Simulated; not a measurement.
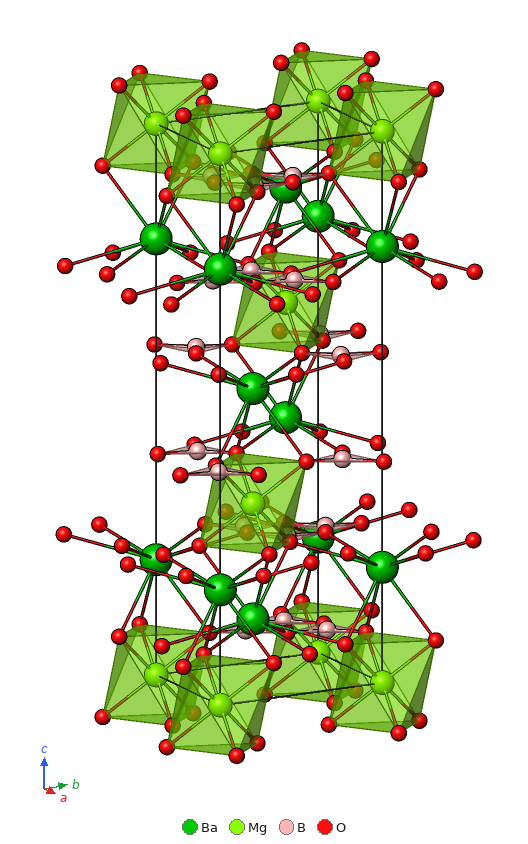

Polyhedral representation of a periodic structure, projected slightly off an axis. The lines enclose the conventional unit cell; boundary atoms appear with their images. A few atoms beyond the faces are included. Cell: a = 7.149 Å, b = 7.149 Å, c = 17.063 Å, α = 90.00°, β = 90.00°, γ = 120.00°.

Describe the crystal.

The compound is Ba2MgB6O12. The atoms follow space group R-3 (No. 148); the Bravais lattice is rhombohedral (trigonal R). The cell comprises 3 formula units: 6 Ba, 3 Mg, 18 B, 36 O. The polyhedra are BO3 triangles and MgO6 octahedra; they share corners. Each Ba atom is coordinated by nine O at about 2.8 to 2.9 Å. Each Mg has six O in a distorted octahedral arrangement at about 2.2 Å. Each B has three O in a distorted trigonal planar arrangement at about 1.3 to 1.4 Å. O takes two kinds of site: 18f with two Ba, one Mg and one B (about 2.8 to 2.9 Å to Ba, 2.2 Å to Mg, 1.3 Å to B); 18f with two B and one Ba (about 1.4 Å to B, 2.9 Å to Ba). With all bonds counted the structure is a three-dimensional framework. Leaving out the bonds to Ba, what remains is MgB6O12 layers parallel to (001).

The cell started as a structure listed in the Materials Project. Earlier steps of the study may have refined or changed the cell and positions. It was the input of a calculation with the program.

Cost: the run behind this (21 atoms in its input) needed 6.2 min of wall time on one thread of Arm Neoverse V1. The command was `dft run input.yaml --threads 1 --pin off --max-ram 2560MiB --backend cpu --events-out ev --progress --plain --runs-dir out`. The host was shared with other jobs. The program was a development build.
